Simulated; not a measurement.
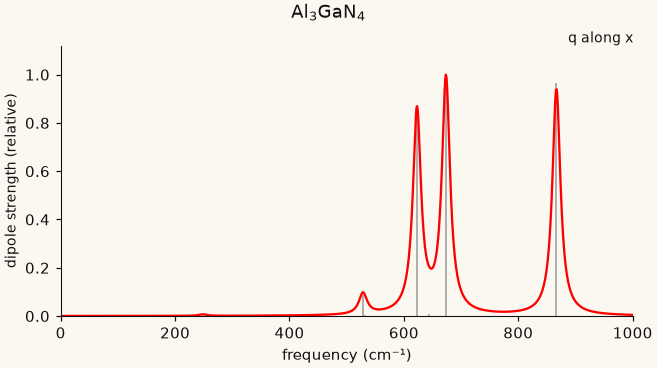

The plot gives the computed polar optical modes, transverse and longitudinal, approaching the zone centre along x for Al₃GaN₄, space group P-43m (No. 215). Lines are broadened by Lorentzians of 17 cm⁻¹ full width; the spectrum is scaled to its strongest line.

Structure:
```
Al Ga N
1.0
     4.37022    0.00000    0.00000
     0.00000    4.37022    0.00000
     0.00000    0.00000    4.37022
Al Ga N
3 1 4
Cartesian
  2.1851 2.1851 0.0000
  2.1851 0.0000 2.1851
  0.0000 2.1851 2.1851
  0.0000 0.0000 0.0000
  3.2554 3.2554 1.1149
  3.2554 1.1149 3.2554
  1.1149 3.2554 3.2554
  1.1149 1.1149 1.1149
```

Computed with an electronic-structure code: optical phonons of an insulator on the approach to the zone centre along x, y and z with the field of polar modes, imaginary frequencies are negative; plane waves with PAW datasets. Level: LDA, no spin polarisation.

- wave cutoff: 420 eV
- k mesh: 6×6×6
- occupations: fixed
- pressure: 0 GPa

**Which of the stronger lines are transverse and which longitudinal?**

The transverse (TO, twofold) lines lie at 528.4, 622.9 and 673.6 and the longitudinal (LO) ones at 866.7 cm⁻¹, the same along x, y and z by the cubic symmetry.

The computed values:

```tsv
at	frequency (cm⁻¹)	degeneracy	dipole strength ((D/Å)²/amu)
x	248.4	2	0.354
x	249.4	1	0.047
x	334.7	3	0
x	528.4	2	5.51
x	532.5	1	0.235
x	622.9	2	54.7
x	644.6	1	0.609
x	671.3	3	0
x	673.6	2	63.4
x	701.9	1	0
x	716.8	2	0
x	866.7	1	61.1
```

A run of the LDA phonon calculation behind this took 92 s on 2 threads of Intel Xeon at 2.7 GHz, with a peak memory of 1.4 GiB. Command: `dft run input.yaml --threads 2 --pin off --max-ram 7168MiB --backend cpu --events-out ev --progress --plain --runs-dir out`. The host was shared, so the time is rough. The program was a development build.
